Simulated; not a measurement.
**Al₁₁CrGa₁₂As₂₄ (cell charge +1, with a compensating background) (cell with a defect): density, localisation and related maps**

```
CELL_PARAMETERS angstrom
6.08577 -5.85604 6.62391
6.08577 5.85604 -6.62391
-6.08577 8.19845 6.62391
ATOMIC_POSITIONS crystal
Cr 0.50023 0.74966 0.24989
Al 0.83471 0.08250 0.24941
Al 0.33428 0.83489 0.50024
Al 0.66534 0.16595 0.50024
Al 0.16629 0.91771 0.74933
Al 0.49988 0.25044 0.75032
Al 0.99845 0.99920 0.99765
Al 0.16691 0.41470 0.24941
Al 0.00017 0.50079 0.50095
Al 0.83163 0.58304 0.74933
Al 0.33287 0.33193 0.00129
Al 0.66936 0.66842 0.00129
Ga 0.74854 0.87708 0.62562
Ga 0.08411 0.20898 0.62618
Ga 0.58389 0.95900 0.87541
Ga 0.91640 0.29151 0.87541
Ga 0.41432 0.03913 0.12329
Ga 0.75121 0.37422 0.12543
Ga 0.25024 0.12467 0.37491
Ga 0.41719 0.54206 0.62618
Ga 0.24950 0.62623 0.87573
Ga 0.08416 0.70897 0.12329
Ga 0.58092 0.45603 0.37394
Ga 0.91792 0.79302 0.37394
As 0.18611 0.96903 0.15514
As 0.52154 0.30106 0.15647
As 0.02134 0.05343 0.40692
As 0.35349 0.38558 0.40692
As 0.85411 0.13665 0.65611
As 0.18787 0.46933 0.65720
As 0.68706 0.21899 0.90605
As 0.85541 0.63493 0.15647
As 0.68257 0.71939 0.40196
As 0.51946 0.80200 0.65611
As 0.01959 0.55152 0.90497
As 0.35345 0.88538 0.90497
As 0.93680 0.84234 0.77914
As 0.27218 0.17846 0.78261
As 0.77159 0.92716 0.03131
As 0.10415 0.25972 0.03131
As 0.60239 0.00385 0.28060
As 0.93874 0.34429 0.28304
As 0.43777 0.09414 0.53190
As 0.60415 0.51042 0.78261
As 0.44032 0.59690 0.03721
As 0.27675 0.67821 0.28060
As 0.77055 0.42675 0.53086
As 0.10410 0.76030 0.53086
```

Spin-polarised.

Computed with DFT PBE, scalar-relativistic, plane waves, PAW.

In a PAW calculation such maps are meaningful between the atoms, not at the nuclei.

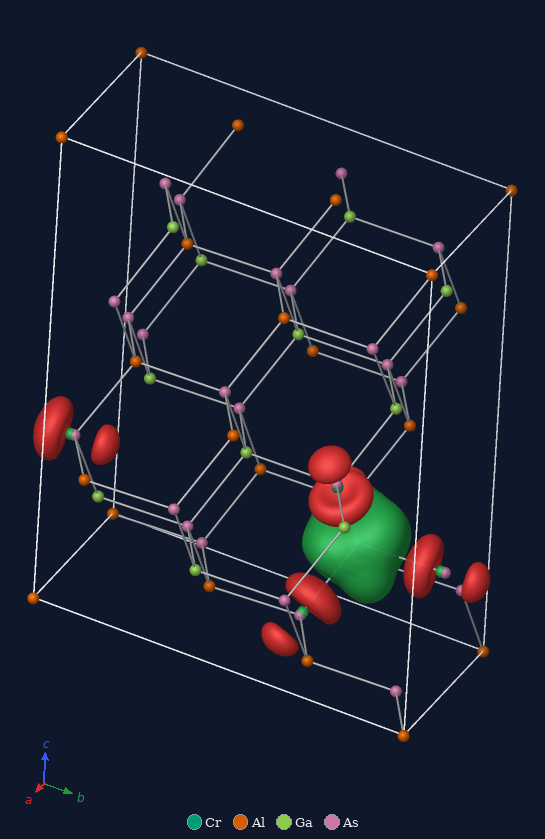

Figure 1. Isosurfaces of the spin density at +0.015 (green) and −0.015 e/Å³ (red), seen slightly off an axis. Sticks mark near contacts.

Q: Which atoms carry the moments, and with what signs?

A: The spin density sits on Cr: +2.3 μB in one cell of 48 atoms, with smaller moments on other sites: As (up to −0.07 μB): a single local moment. The cell of the calculation (48 atoms) carries 2.0 μB of net spin moment.

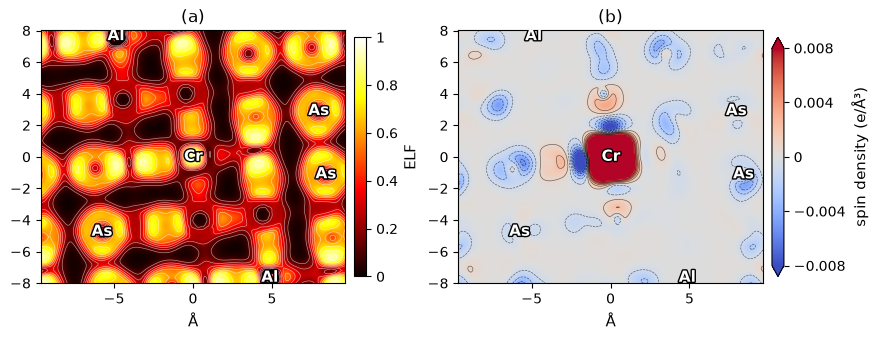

Figure 2. (a) electron localisation function; (b) spin density on the (111) plane of the calculation cell.

Q: What does the map show?

A: The section cuts through Cr, Al and As sites. Atoms just off the plane (Al, 0.6 Å away, Ga, 0.3 Å away and As, 0.3 Å away) can leave unmarked features too. The features right at Cr lie inside the PAW spheres, where the map follows smoothed inner orbitals and isn't to be read closely.

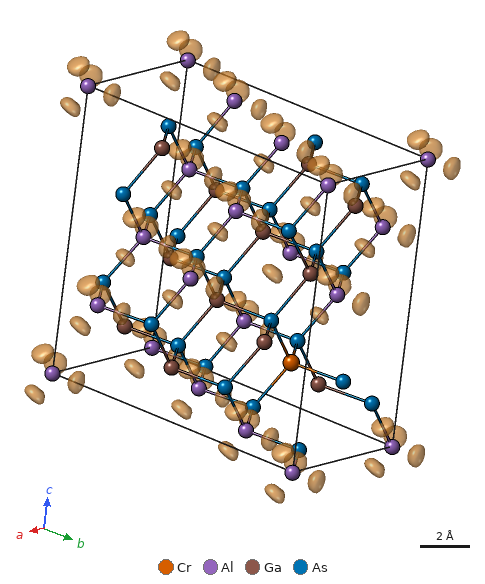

Figure 3. Isosurface of the ELF at 0.85 (orange), seen slightly off an axis. Only the valence region is drawn (cores and ρ < 0.01 e/Å³ removed). Sticks mark near contacts.

Q: Where are the electrons localised?

A: The ELF exceeds this value in 44 regions between bonded Al–As atoms (shared pairs), counted in one cell of 48 atoms. Regions shared between cells count once. Profiles from the grid: Cr–As (2.42 Å): the ELF peaks at about 0.75 between the atoms. Al–As (2.47 Å): the ELF peaks at about 0.90 between the atoms: a shared electron pair.

Q: Does the calculation make it a metal, or give it a gap?

A: It is gapped, with a Kohn–Sham gap of 0.50 eV on the k-point mesh (the band edges may lie off the mesh, which would make the gap smaller).

Cost: the PBE relaxation behind this (48 atoms in its input) took 7.4 min on 4 threads of Intel Xeon 6975P-C (Granite Rapids), with a peak memory of 7.2 GiB. Command: `dft run input.yaml --threads 4 --pin off --max-ram 10240MiB --backend cpu --events-out ev --progress --plain --runs-dir out`. The host was shared, and the program was a development build.
